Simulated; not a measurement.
## Run report: TiSi, single-point calculation

- system: TiSi (Amm2, 2 atoms in the cell)
- method: DFT PBEsol, scalar-relativistic, plane waves, PAW, no spin polarisation

The structure derives from a Materials Project entry. Figures and captions count atoms from 1; the log counts them from 0 in places.

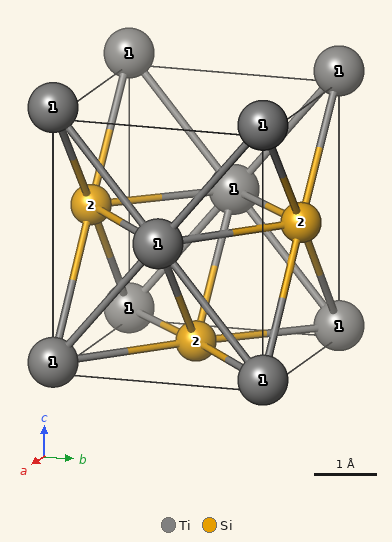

The input geometry (ball-and-stick view of the cell 2 times as large as that of the calculation, set on its symmetry axes, seen slightly off an axis; atoms are numbered from 1 in the order of the input). An atom can appear more than once, as a periodic image.

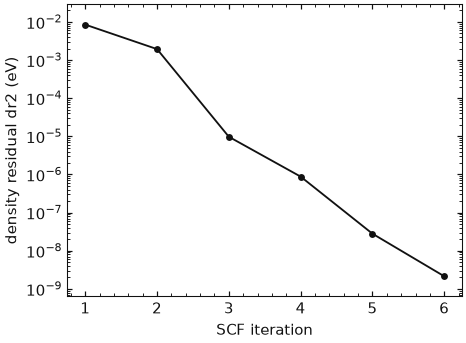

Convergence of the self-consistent field: density residual dr2 against the SCF iteration. The residual falls at every step.

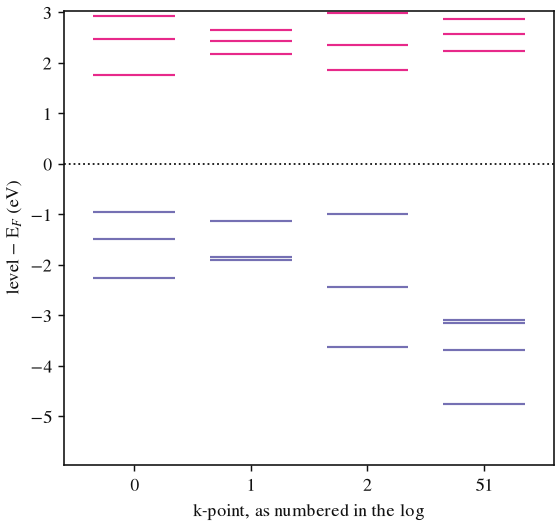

Kohn–Sham levels near the Fermi level (dotted) at the few k-points that the log prints; levels within 0.02 eV of each other stand side by side. The system is metallic on the full mesh.

The input and output of the run follow.

### The input
```yaml
crystal:
  lattice:
    - [3.798949, 0.0, 0.0]
    - [0.0, 1.806697, 2.139481]
    - [0.0, -1.806697, 2.139481]
  atoms:
    - { symbol: Ti, position: [0.0, 0.044836, 0.044836] }
    - { symbol: Si, position: [0.5, 0.556664, 0.556664] }
basis:
  ecutwfc: 420
kpoints:
  mp_grid: { grid: [6, 6, 6] }
hamiltonian:
  xc: pbesol
scf:
  occupations: { method: gaussian, width: 0.1 }
output:
  forces: true
  stress: true
  eigenvalues: true
```

Launch command:
```bash
dft run input.yaml --threads 1 --pin off --max-ram 2560MiB --backend cpu --events-out ev --progress --plain --runs-dir out
```

### Log
```
Engine: dft, aarch64-unknown-linux-gnu
Pseudopotentials: kind: paw
Pseudopotential: Ti, paw, valence charge 12, recommended cutoff 420 eV (normal), Ti.paw
Pseudopotential: Si, paw, valence charge 4, recommended cutoff 420 eV (normal), Si.paw
Functional definition: PBEsol
  exchange = pbesol_x
  correlation = pbesol_c
Crystal: 2 atoms, lattice volume = 29.369 Å³
Basis set: ecut = 420 eV, 573 PW (Γ), exchange–correlation on 54×40×40 points (8 copies of the dense FFT grid, shifted against one another)
Bands: 12, of which v1, the nominal top of the filled ones, is band 8 counted from 1 (7 counted from 0)
Symmetry: 4 space group operations
Space group: Amm2 (ITA 38), of the structure as read, at distance tolerance 3.1e-5 Å
k-points: 52 of 216 (time reversal used)
Non-local potential: Ti, projectors of the file, l = 0: 3, l = 1: 2, l = 2: 3, l = 3: 1
Non-local potential: Si, projectors of the file, l = 0: 2, l = 1: 2, l = 2: 2
PAW form: soft (Blöchl's): semilocal exchange-correlation on the pseudo side does not see the compensation charge
PAW frozen core: Ti, regenerated for the run's functional, and the local potential with it (the file was generated under x = pbe(κ = 0.804, μ = 0.2195149727645171), c = pbe(β = 0.06672455060314922))
PAW frozen core: Si, regenerated for the run's functional, and the local potential with it (the file was generated under x = pbe(κ = 0.804, μ = 0.2195149727645171), c = pbe(β = 0.06672455060314922))
PAW one-centre angular grid: Ti, 590 points (default); XC on 64 Gauss nodes
PAW one-centre angular grid: Si, 110 points (default); XC on 64 Gauss nodes
Initial density: superposition of atomic densities (neutral atoms: chi_scale 0, normalization atom), corrected by the library's trained network
Initial wavefunctions: pseudopotential atomic-orbital guess
Functional: x = pbesol(κ = 0.804, μ = 0.12345679012345678), c = pbesol(β = 0.046)
SCF iter   1: F=—  HF=-3096.610756 eV  |F-HF|=—  |Δ(HF+E_count)|=         —  Δρ=6.34e-3  dr2=8.51e-3  ethr=1.77e-3  ⟨swp⟩=5.0  Hψ=3353  notcnv=0
preconditioner: auto → none  [metal: Δε(μ)=0.012 eV  Ē_g=6.200 eV  σ=0.100 eV  W_gap=0.07  n_scr=6 (ndim 8)  ℏωp=19.4 eV  f_vac=0.000  D(μ)=1.39/eV (n_scr^D=14)  sad-step TF]
SCF iter   2: F=—  HF=-3096.608451 eV  |F-HF|=—  |Δ(HF+E_count)|=   2.31e-3  Δρ=3.00e-3  dr2=1.94e-3  ethr=5.32e-5  ⟨swp⟩=2.1  Hψ=1193  notcnv=0
SCF iter   3: F=—  HF=-3096.607941 eV  |F-HF|=—  |Δ(HF+E_count)|=   5.10e-4  Δρ=2.67e-4  dr2=9.75e-6  ethr=1.21e-5  ⟨swp⟩=3.0  Hψ=1050  notcnv=0
SCF iter   4: F=—  HF=-3096.607892 eV  |F-HF|=—  |Δ(HF+E_count)|=   4.85e-5  Δρ=4.36e-5  dr2=8.79e-7  ethr=6.09e-8  ⟨swp⟩=2.0  Hψ=959  notcnv=0
iter 5 did not close the SCF: its close was put off for the readings that it lacked (scf_convergence_deferred on its scf_iter line)
SCF iter   5: F=-3096.607892 eV  HF=-3096.607892 eV  |F-HF|=4.08e-9  |Δ(HF+E_count)|=   2.20e-7  Δρ=1.13e-5  dr2=2.80e-8  ethr=5.49e-9  ⟨swp⟩=2.0  Hψ=844  notcnv=0
SCF iter   6: F=-3096.607892 eV  HF=-3096.607892 eV  |F-HF|=1.28e-9  |Δ(HF+E_count)|=   4.90e-9  Δρ=2.56e-6  dr2=2.14e-9  ethr=1.75e-10  ⟨swp⟩=2.2  Hψ=2032  notcnv=0
SCF 1 converged in 6 iterations: F = -3096.607892 eV  dr2 = 2.14e-9
  greatest PAW one-centre occupation: 0.999 electrons in one spin orbital (limit 2), on the Ti atom at site 0 (counted from 0), in its partial waves of l = 0
SCF converged after 6 iterations
Free energy (F): -3096.607892 eV
Harris-Foulkes:  -3096.607892 eV  (|F-HF|=1.28e-9)
Internal energy: -3096.600780 eV  (E = F + TS)
E sigma→0 (E₀):  -3096.604336 eV
Entropy (-TS):   -0.007113 eV (-3.556 meV/atom)
Fermi energy:    13.084510 eV
--- Per-component energies (eV) ---
  E_band       = -129.792062
  E_kinetic    = 316.222242
  E_local      = -960.683333  (includes V_loc(G=0)·N_el)
  E_nonlocal   = 35.125278
  E_hartree    = 412.079468
  E_xc         = -153.443699
  E_vxc        = -171.069912  (∫ρ·V_xc dr)
  E_paw        = -1521.715105  (= ΣΔE_a)
  E_vpaw       = -173.543768  (= ΣTr[D̂ρ^β])
  E_aug_tail   = 0.000132  (compensation charges beyond the density's cutoff)
  E_ewald      = -1224.356707
  E_core_change = 0.170945  (= ΣΔE_core)
  E_smearing   = -0.007113  (= −TS)
  E_closure    = 0.000000  (closes the sum)
  Σ components = -3096.607892   (vs F -3096.607892, Δ=0.00e0)
--- Forces (eV/Å), atoms counted from 1 ---
  atom   1  Ti    -0.00000000     0.00000000     0.04242611
  atom   2  Si     0.00000000     0.00000000    -0.04242603
  max |Σ_I F_I| component: 7.34e-8 eV/Å
--- Stress (GPa, compression-positive) ---
       -4.520160      -0.000000      -0.000000
       -0.000000      -4.193302       0.000000
       -0.000000       0.000000      -4.312338
  P = ⅓ Tr σ = -4.3419 GPa (-43.419 kbar)
--- Band table (eV; the first three rows and the last of 52) ---
  k-point 0: bands = ["-43.2404", "-19.7553", "-19.3581", "-19.2437", "1.5286", "10.8139", "11.5943", "12.1281", "14.8311", "15.5479", "16.0092", "18.3158"]
  k-point 1: bands = ["-43.2233", "-19.7378", "-19.4564", "-19.2766", "2.0810", "11.1740", "11.2344", "11.9505", "15.2474", "15.5225", "15.7391", "16.1588"]
  k-point 2: bands = ["-43.1890", "-19.7161", "-19.7026", "-19.2718", "3.6616", "9.4550", "10.6424", "12.0824", "14.9386", "15.4430", "16.0674", "17.0439"]
  k-point 51: bands = ["-43.1079", "-19.7927", "-19.7142", "-19.6531", "8.3211", "9.4011", "9.9335", "9.9917", "15.3191", "15.6475", "15.9446", "17.2773"]
```

### Results in brief

- outcome: converged
- space group (tolerance 0.01 Å): Amm2 (38)
- electrons treated: 16
- free energy: −3096.6079 eV
- Fermi energy: 13.085 eV
- gap on the k-point mesh: none (metallic)
- pressure: −4.34 GPa
- largest force (length of the vector): 0.042 eV/Å
- hardware: 1 thread of Arm Neoverse V1, 24 GiB of memory available, shared host
- wall time: 2 s
- peak memory: 0.29 GiB
